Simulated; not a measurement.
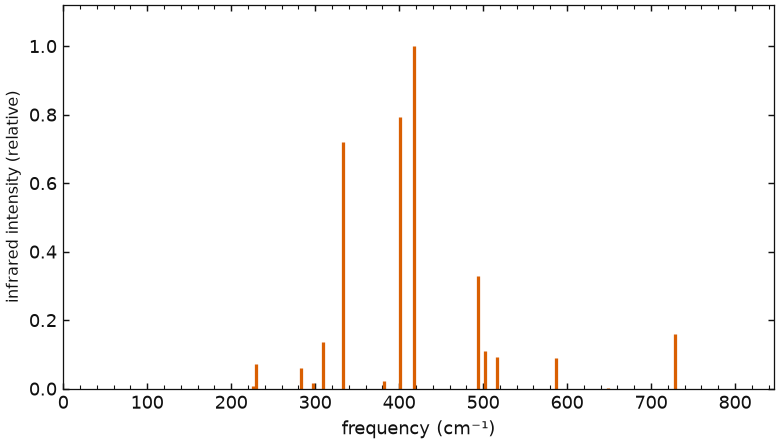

Plotted: infrared spectrum of the zone-centre phonons for TiO₂, space group P2_1/c (No. 14). The spectrum is scaled to its strongest line. These are zero-field (TO) frequencies; inactive modes don't show.

Starting cell:
```xyz
12
Lattice="4.7805 0.0000 -0.0078 0.0000 4.8614 0.0000 -0.8652 0.0000 4.9271" Properties=species:S:1:pos:R:3 pbc="T T T"
Ti    0.7145    2.1635    3.5137
Ti    2.7682    4.5942    3.8692
Ti    3.2008    2.6979    1.4057
Ti    1.1471    0.2672    1.0501
O     1.2828    3.6042    4.7733
O     2.1999    1.1735    2.6097
O     2.6325    1.2572    0.1461
O     1.7154    3.6879    2.3097
O     0.0118    1.5938    1.7075
O     4.3361    4.0245    0.7483
O     3.9035    3.2675    3.2118
O    -0.4208    0.8369    4.1711
```

Method: perturbation theory at the zone centre of a relaxed insulator, optical modes (intensities summed over a level), dielectric tensors and Born charges, a negative frequency is imaginary, spin-unpolarised plane waves. Level: PBEsol.

- periodic directions: 3
- potentials: PAW
- wave cutoff: 420 eV
- k mesh: 4×4×4

### Which are the strongest infrared lines?

The strongest infrared line is at 417.2 cm⁻¹, followed by 401.2 (79 % of it), 333.1 (72 % of it) and 493.8 (33 % of it).

Keep in mind: empty bands loosely converged; field response not settled on the k mesh; reference bands not vouched for.

The computed values:

| frequency (cm⁻¹) | infrared ((debye/Å)²/amu) |
| --- | --- |
| 137.7 | 0 |
| 184.3 | 0 |
| 220.9 | 0 |
| 226.0 | 0.871 |
| 229.7 | 9.72 |
| 237.2 | 0 |
| 282.6 | 7.9 |
| 297.2 | 2.05 |
| 305.4 | 0 |
| 307.7 | 0 |
| 308.9 | 18.2 |
| 333.1 | 95.8 |
| 338.3 | 0 |
| 359.6 | 0 |
| 382.4 | 2.96 |
| 392.6 | 0 |
| 401.2 | 105 |
| 417.2 | 133 |
| 442.0 | 0 |
| 466.5 | 0 |
| 492.2 | 0 |
| 493.8 | 43.9 |
| 502.0 | 14.6 |
| 511.7 | 0 |
| 516.5 | 12.1 |
| 568.9 | 0 |
| 571.0 | 0 |
| 587.2 | 11.8 |
| 627.9 | 0 |
| 648.7 | 0.086 |
| 662.4 | 0 |
| 728.7 | 21.1 |
| 779.1 | 0 |

Timing: the PBEsol phonon run behind this took 36 s of wall time on one NVIDIA H100 GPU, with 2 threads of AMD EPYC 7R13 (Zen 3). The host was shared, so the time is rough. The program was a development build.
